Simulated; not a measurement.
The compound is ZrSe₂ (space group P-3m1, No. 164), taken as a calculation's input that goes back to an entry of the Crystallography Open Database (an earlier step may have relaxed or displaced it).

```
Zr Se
1.0
     3.78939    0.00000    0.00000
    -1.89469    3.28170    0.00000
     0.00000    0.00000    6.18068
Zr Se
1 2
Direct
  0.00000 0.00000 0.00000
  0.33333 0.66667 0.25375
  0.66667 0.33333 0.74625
```

Describe the stacking along c, with columns A (0, 0), B (1/3, 2/3), C (2/3, 1/3) of the hexagonal mesh.

Zr(A) – Se(B) – Se(C) (three layers in 6.18 Å).

Se layers alone: BC, the hexagonal close-packed type.

Zr: one octahedral site in each hexagonal cell. One of the two gaps between Se layers is empty, 3.04 Å wide.

Polytype symbol 1T, the symbol of a layered MX2 polytype (number of slabs in the repeat and lattice).

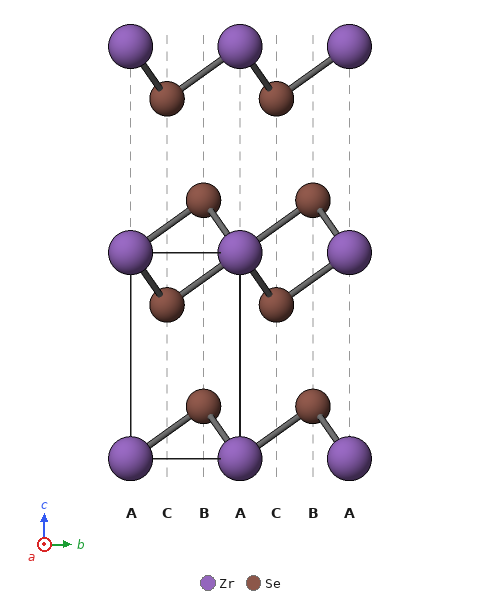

Projection along an edge of the hexagonal mesh, stacking direction c upwards. The dashed lines mark the three columns A (0, 0), B (1/3, 2/3) and C (2/3, 1/3). The sequence starts with the first layer at or above the cell's origin.

Timing: the HSE06 single point behind this (3 atoms in its input) took 15 s on 4 threads (processor not recorded). Launch command: `dft run input.yaml --threads 4 --pin off --max-ram 3686MiB --backend cpu --events-out ev --progress --plain --runs-dir out`. The program was a development build.
